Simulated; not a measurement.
Input

```
crystal:
  lattice:
    - [2.7421371004, 0.0, 0.0]
    - [-1.3710685502, 2.3747603895, 0.0]
    - [0.0, 0.0, 4.7599710578]
  atoms:
    - { symbol: Pt, position: [0.3333333333, 0.6666666667, 0.25] }
    - { symbol: Pt, position: [0.6666666667, 0.3333333333, 0.75] }
hamiltonian:
  xc: r2scan
  pseudopotentials: { kind: paw }
kpoints:
  mp_grid: { grid: [11, 11, 6] }
scf:
  occupations: { method: fermi_dirac, width: 0.05 }
output:
  forces: true
  stress: true
  eigenvalues: true
  write_density: true
  write_potential: true
  elf: true
  volumetric_format: npy
```

Launched as:

```sh
dft run input.yaml --threads 2 --pin off --max-ram 5632MiB --backend cpu --events-out ev --progress --plain --runs-dir out
```

Below, planes, directions and counts refer to the conventional cell (a = 2.74 Å, b = 2.74 Å, c = 4.76 Å, α = 90.00°, β = 90.00°, γ = 120.00°).

Space group P6₃/mmc; a cell that goes back to a database of computed crystals (as listed there, or changed since), not necessarily the ambient phase.

Computed with Kohn-Sham DFT of a periodic cell, r2SCAN, built-in PAW.

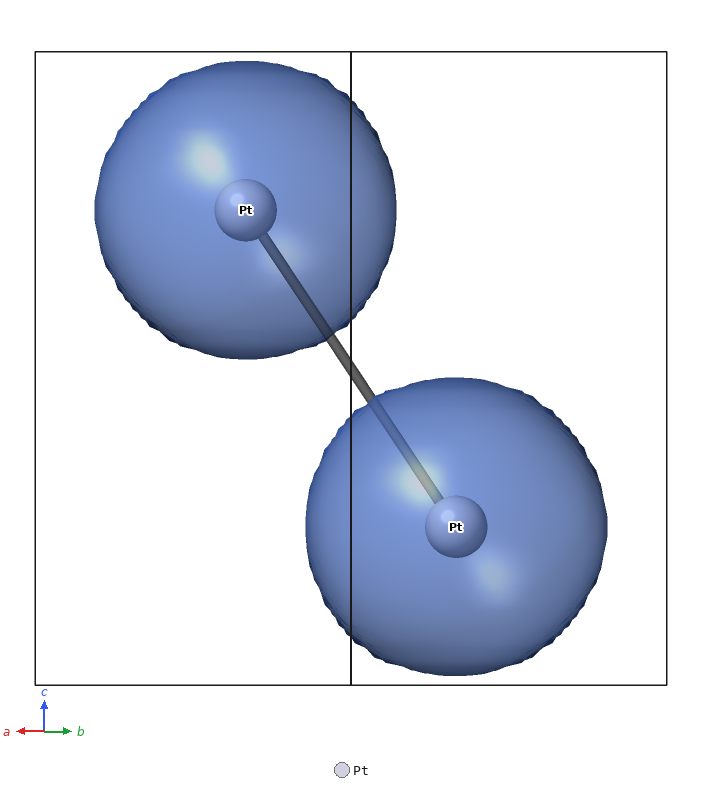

Pt. Isosurface of the valence charge density (pseudo) at 0.5 e/Å³ (blue), seen along [110]. Sticks mark near contacts.

> How is the density connected at this value?

At this value the density breaks into separate islands; it holds about 85 % of the electrons treated as valence (semicore included). It bridges none of the near contacts. It is pinched off along the sampled Pt–Pt (2.74 Å) and Pt–Pt (2.86 Å) contacts. On the grid the lowest density along these lines, outside the cores, is 0.4 e/Å³ (Pt–Pt, 2.74 Å) and 0.32 e/Å³ (Pt–Pt, 2.86 Å).

> Metal or insulator at this level of theory?

It is gapless in this calculation (a metal or semimetal).

Run time: the r2SCAN single point behind this (2 atoms in its input) took 3.1 s (wall time) on 2 threads of Arm Neoverse V2, with a peak memory of 0.38 GiB. The host was shared, so the time is rough. The program was a development build.
